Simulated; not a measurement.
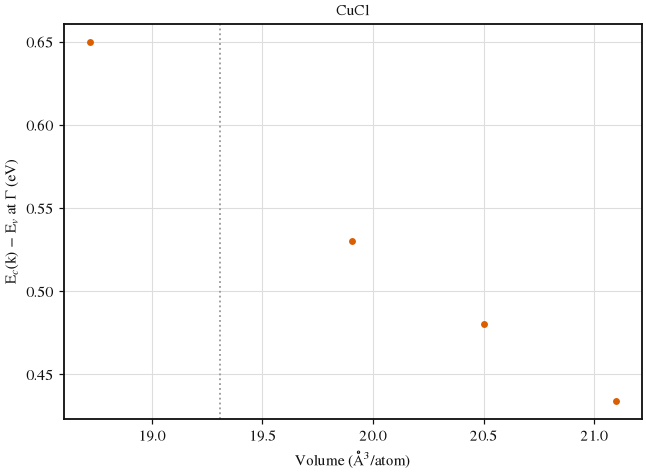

Lowest conduction level at Γ, counted from the valence-band top at Γ. One run is left out (dotted line).

System: zincblende CuCl, space group F-43m, 2 atoms in the primitive cell. The cell is scaled uniformly. Method: PBE, all-electron LAPW, no spin polarisation, no spin-orbit coupling, 13×13×13 k mesh.

```
       volume  Γ (eV)  pressure (GPa)
18.72 Å³/atom    0.65             3.7
19.90 Å³/atom    0.53             0.1
20.50 Å³/atom    0.48            −1.2
21.10 Å³/atom    0.43            −2.3
```

Question: What does the missing run, at 19.31 Å³/atom, give?

Answer: A fit through the other points against the logarithm of the volume gives 0.59 eV at Γ (a straight line). The run itself gives 0.59 eV, within 0.01 eV of the estimate.

Question: What is the deformation potential dE/d ln V?

Answer: A straight line against ln V has a slope of −1.8 eV at Γ.

LDA, GGA and most meta-GGA functionals understate gaps.

Time and hardware: 5 timed runs behind this (inputs of 2 atoms) took 40 to 48 s of wall time each (median 41 s), on one thread (processor not recorded). The program was a development build.
